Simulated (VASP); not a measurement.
## Single-point calculation at one volume of an equation of state of SnO (part 1 of 2)

- system: SnO (P4/nmm, 4 atoms in the cell)
- method: Kohn-Sham DFT of a periodic cell, PBEsol, VASP PAW PBE potentials, recommended, no spin polarisation (VASP 6.6.1)

The structure derives from a Materials Project entry.

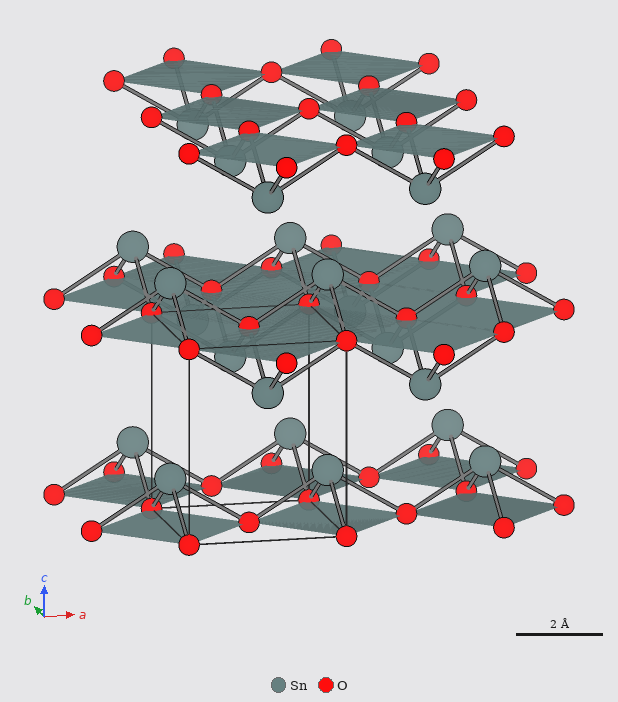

**Figure 1.** The input geometry (polyhedral view of the cell of the calculation, repeated 2 × 2 × 2, seen slightly off an axis; polyhedra are completed across the faces of the cell).

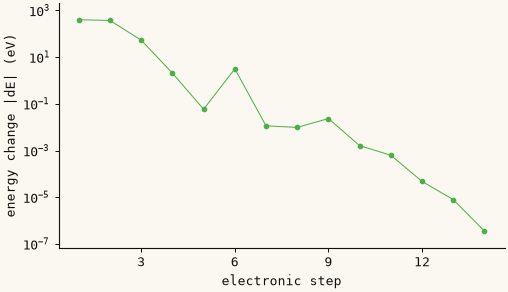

**Figure 2.** Convergence of the self-consistent field: energy change |dE| against the electronic step. It takes 14 electronic steps. The density is held fixed in the first few steps, and dE rises again when its update begins.

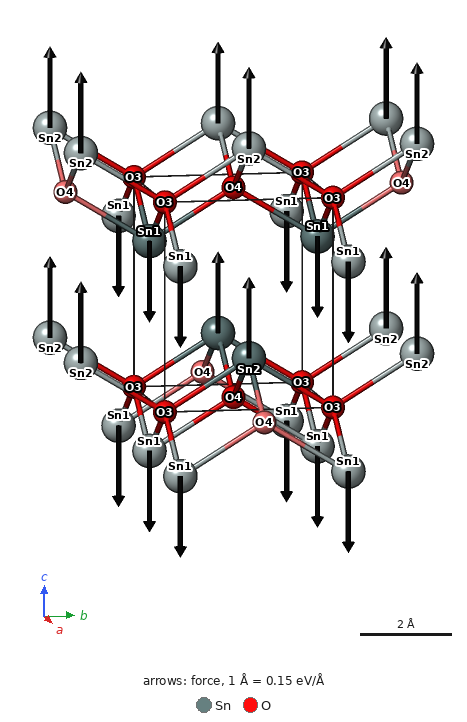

**Figure 3.** Forces on the atoms as black arrows (ball-and-stick view of the cell of the calculation, seen slightly off an axis; neighbours outside the cell are drawn fainter; atoms are numbered from 1 in the order of the input). The largest act on Sn1, Sn2 (0.27 eV/Å). The geometry is not a stationary point of this energy.

These pictures come from the run below.

**INCAR**
```
SYSTEM = SnO
PREC = Accurate
ENCUT = 520
EDIFF = 1E-6
ISMEAR = 0
SIGMA = 0.02
LREAL = .FALSE.
LASPH = .TRUE.
NELM = 80
ALGO = Normal
ISIF = 2
LWAVE = .FALSE.
LCHARG = .FALSE.
GGA = PS
KPAR = 2
```

**KPOINTS**
```
Automatic mesh
0
G
  6 6 6
  0 0 0
```

**POSCAR**
```
SnO                                     
1.0
    3.7756175122      0.0000000000      0.0000000000
    0.0000000000      3.7756175122      0.0000000000
    0.0000000000     -0.0000000000      4.6895798488
  Sn              O             
     2     2
Direct
     0.5000000000000000    1.0000000000000000    0.7546170339958418
     0.0000000000000000    0.5000000000000000    0.2453829660041583
     1.0000000000000000    0.0000000000000000    0.0000000000000000
     0.5000000000000000    0.5000000000000000    0.0000000000000000
```

Run as:
```bash
cat potpaw_PBE.64/Sn_d/POTCAR potpaw_PBE.64/O/POTCAR > POTCAR
mpirun -np 2 vasp_std > vasp.out
```

**OSZICAR**
```
N       E                     dE             d eps       ncg     rms          rms(c)
DAV:   1     0.400121786856E+03    0.40012E+03   -0.20634E+04  1928   0.259E+03
DAV:   2     0.280533869684E+02   -0.37207E+03   -0.36558E+03  2072   0.578E+02
DAV:   3    -0.252620270541E+02   -0.53315E+02   -0.52908E+02  2296   0.193E+02
DAV:   4    -0.273322328746E+02   -0.20702E+01   -0.20673E+01  2176   0.420E+01
DAV:   5    -0.273909478229E+02   -0.58715E-01   -0.58711E-01  2560   0.710E+00    0.108E+01
DAV:   6    -0.242477758612E+02    0.31432E+01   -0.20437E+01  3248   0.499E+01    0.455E+00
DAV:   7    -0.242363330979E+02    0.11443E-01   -0.19133E+00  2152   0.912E+00    0.248E+00
DAV:   8    -0.242265668253E+02    0.97663E-02   -0.53685E-01  2832   0.533E+00    0.101E+00
DAV:   9    -0.242030825809E+02    0.23484E-01   -0.15719E-01  2992   0.417E+00    0.225E-01
DAV:  10    -0.242047007086E+02   -0.16181E-02   -0.14956E-02  2712   0.121E+00    0.162E-01
DAV:  11    -0.242040721177E+02    0.62859E-03   -0.36760E-03  3016   0.639E-01    0.241E-02
DAV:  12    -0.242041198043E+02   -0.47687E-04   -0.47789E-04  2032   0.137E-01    0.320E-02
DAV:  13    -0.242041118752E+02    0.79292E-05   -0.44879E-05  2952   0.649E-02    0.422E-03
DAV:  14    -0.242041122311E+02   -0.35590E-06   -0.24313E-06  2000   0.146E-02
   1 F= -.24204112E+02 E0= -.24204029E+02  d E =-.166446E-03
```

**Parts of OUTCAR**
```
SYSTEM = SnO
   PREC = Accurate
   ENCUT = 520
   EDIFF = 1E-6
   ISMEAR = 0
   LREAL = .FALSE.
   LASPH = .TRUE.
   NELM = 80
   ISIF = 2
   GGA = PS

 ion  position               nearest neighbor table
   1  0.500  0.000  0.755-   3 2.21   4 2.21   4 2.21   3 2.21   2 3.52   2 3.52   2 3.52   2 3.52
                             2 3.58   2 3.58   2 3.58   2 3.58
   2  0.000  0.500  0.245-   3 2.21   4 2.21   3 2.21   4 2.21   1 3.52   1 3.52   1 3.52   1 3.52
                             1 3.58   1 3.58   1 3.58   1 3.58
   3  0.000  0.000  0.000-   1 2.21   2 2.21   2 2.21   1 2.21
   4  0.500  0.500  0.000-   1 2.21   2 2.21   1 2.21   2 2.21

  LATTYP: Found a simple tetragonal cell.
 ALAT       =     3.7756175122
 C/A-ratio  =     1.2420696306

  Lattice vectors:

 A1 = (   3.7756175122,   0.0000000000,   0.0000000000)
 A2 = (   0.0000000000,   3.7756175122,   0.0000000000)
 A3 = (   0.0000000000,   0.0000000000,   4.6895798488)

Analysis of symmetry for initial positions (statically):
=====================================================================
 Subroutine PRICEL returns:
 Original cell was already a primitive cell.

 Routine SETGRP: Setting up the symmetry group for a
 simple tetragonal supercell.

 Subroutine GETGRP returns: Found 16 space group operations
 (whereof  8 operations were pure point group operations)
 out of a pool of 16 trial point group operations.

The static configuration has the point symmetry D_2d.
 The point group associated with its full space group is D_4h.

Analysis of symmetry for dynamics (positions and initial velocities):
=====================================================================
 Subroutine PRICEL returns:
 Original cell was already a primitive cell.

 Routine SETGRP: Setting up the symmetry group for a
 simple tetragonal supercell.

 Subroutine GETGRP returns: Found 16 space group operations
 (whereof  8 operations were pure point group operations)
 out of a pool of 16 trial point group operations.

The dynamic configuration has the point symmetry D_2d.
 The point group associated with its full space group is D_4h.

 Subroutine INISYM returns: Found 16 space group operations
 (whereof  8 operations are pure point group operations),
 and found     1 'primitive' translations

----------------------------------------------------------------------------------------

                                     Primitive cell

  volume of cell :      66.8513

  direct lattice vectors                    reciprocal lattice vectors
     3.775617512  0.000000000  0.000000000     0.264857337  0.000000000  0.000000000
     0.000000000  3.775617512  0.000000000     0.000000000  0.264857337  0.000000000
     0.000000000  0.000000000  4.689579849     0.000000000  0.000000000  0.213238719

  length of vectors
     3.775617512  3.775617512  4.689579849     0.264857337  0.264857337  0.213238719

  position of ions in fractional coordinates (direct lattice)
     0.500000000  0.000000000  0.754617034
     0.000000000  0.500000000  0.245382966
     0.000000000  0.000000000  0.000000000
     0.500000000  0.500000000  0.000000000

  ion indices of the primitive-cell ions
   primitive index   ion index
                 1           1
                 2           2
                 3           3
                 4           4

----------------------------------------------------------------------------------------

 KPOINTS: Automatic mesh

Automatic generation of k-mesh.
 Grid dimensions read from file:
 generate k-points for:    6    6    6

 Generating k-lattice:

  Cartesian coordinates                     Fractional coordinates (reciprocal lattice)
     0.044142890  0.000000000  0.000000000     0.166666667  0.000000000  0.000000000
     0.000000000  0.044142890  0.000000000     0.000000000  0.166666667  0.000000000
     0.000000000  0.000000000  0.035539787     0.000000000  0.000000000  0.166666667

  Length of vectors
     0.044142890  0.044142890  0.035539787

  Shift w.r.t. Gamma in fractional coordinates (k-lattice)
     0.000000000  0.000000000  0.000000000

 Subroutine IBZKPT returns following result:
 ===========================================

 Found     40 irreducible k-points:

 Following reciprocal coordinates:
            Coordinates               Weight
  0.000000  0.000000  0.000000      1.000000
  0.166667  0.000000  0.000000      4.000000
  0.333333  0.000000  0.000000      4.000000
  0.500000  0.000000  0.000000      2.000000
  0.166667  0.166667  0.000000      4.000000
  0.333333  0.166667  0.000000      8.000000
  0.500000  0.166667  0.000000      4.000000
  0.333333  0.333333  0.000000      4.000000
  0.500000  0.333333  0.000000      4.000000
  0.500000  0.500000  0.000000      1.000000
  0.000000  0.000000  0.166667      2.000000
  0.166667  0.000000  0.166667      8.000000
  0.333333  0.000000  0.166667      8.000000
  0.500000  0.000000  0.166667      4.000000
  0.166667  0.166667  0.166667      8.000000
  0.333333  0.166667  0.166667     16.000000
  0.500000  0.166667  0.166667      8.000000
  0.333333  0.333333  0.166667      8.000000
  0.500000  0.333333  0.166667      8.000000
  0.500000  0.500000  0.166667      2.000000
  0.000000  0.000000  0.333333      2.000000
  0.166667  0.000000  0.333333      8.000000
  0.333333  0.000000  0.333333      8.000000
  0.500000  0.000000  0.333333      4.000000
 [... further k-points ...]
```
